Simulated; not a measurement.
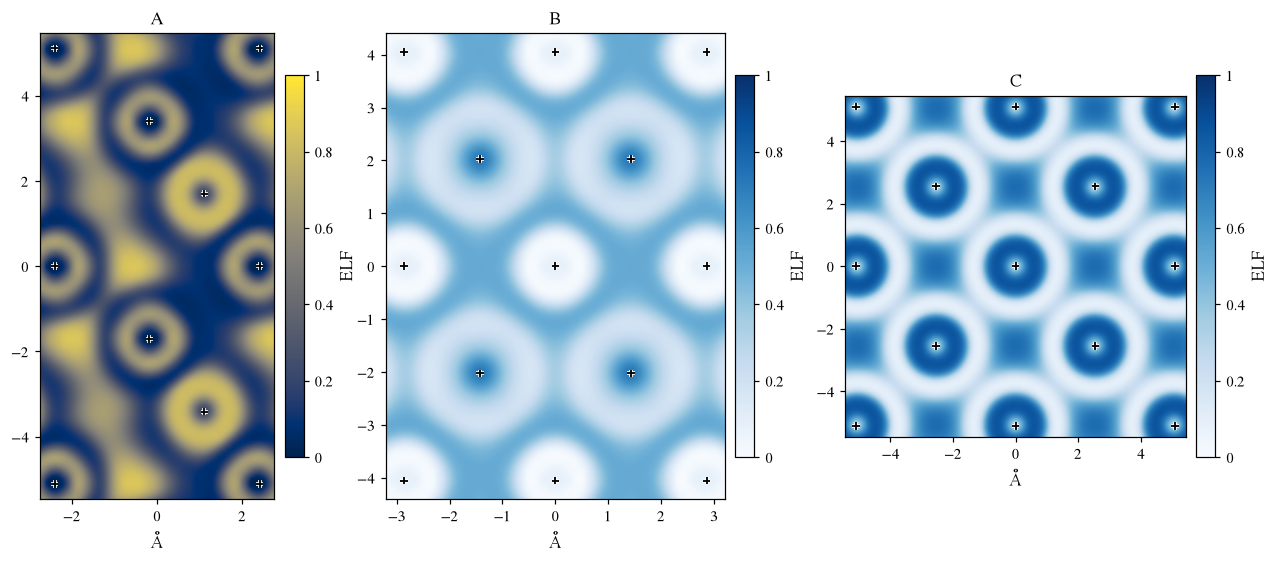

The electron localisation function of 3 systems, each on a plane through atoms (crosses mark nuclei in the plane).

Level of theory: DFT r2SCAN, scalar-relativistic, plane waves, PAW.

System 1: Ti₂O, the (110) plane of the conventional cell. Space group P-3m1; changed on purpose from its base cell (all atoms moved at random, sigma 0.15 A a component; relaxed back); computed without spin polarisation.

```xyz
3
Lattice="2.9524 -0.0002 0.0000 -1.4764 2.5574 0.0001 0.0001 0.0002 4.8111" Properties=species:S:1:pos:R:3 pbc="T T T"
Ti    1.4759    0.8521    1.2932
Ti    0.0001    1.7053    3.5179
O     0.0000    0.0000    0.0000
```

System 2: Y, the (001) plane of the conventional cell. Space group Fm-3m; computed without spin polarisation.

```
CELL_PARAMETERS angstrom
5.10090 0.00000 0.00000
0.00000 5.10090 0.00000
0.00000 0.00000 5.10090
ATOMIC_POSITIONS crystal
Y 0.00000 0.00000 0.00000
Y 0.50000 0.50000 0.00000
Y 0.50000 0.00000 0.50000
Y 0.00000 0.50000 0.50000
```

System 3: AlNi, the (011) plane of the standardised cell. Space group P4/mmm; a cell that goes back to a database of computed crystals (as listed there, or changed since), not necessarily the ambient phase; computed without spin polarisation.

> Match each panel to its system.

Panel A is system 1, Ti₂O: the plane holds Ti and O. Ti–O (2.14 Å): the ELF peaks at about 0.80 in the valence shell of O, 0.6 Å from its nucleus, and is about 0.10 at the midpoint; no localised pair shows between them. Panel B is system 3, AlNi: the plane holds Al and Ni. Al–Ni (2.48 Å): the ELF is about 0.40 at the midpoint. Panel C is system 2, Y: the plane holds Y. Y–Y (3.61 Å): the ELF is about 0.25 at the midpoint (no shared electron pair shows on this line).

Run times: 3 timed runs behind this (r2SCAN cell relaxation) took 20 s to 2.6 min of wall time each, on 1 to 2 threads of various Arm Neoverse and Intel Xeon processors. Launch command of the longest: `dft run input.yaml --threads 2 --pin off --max-ram 5120MiB --backend cpu --events-out ev --progress --plain --runs-dir out`. The hosts were shared, and the program was a development build.
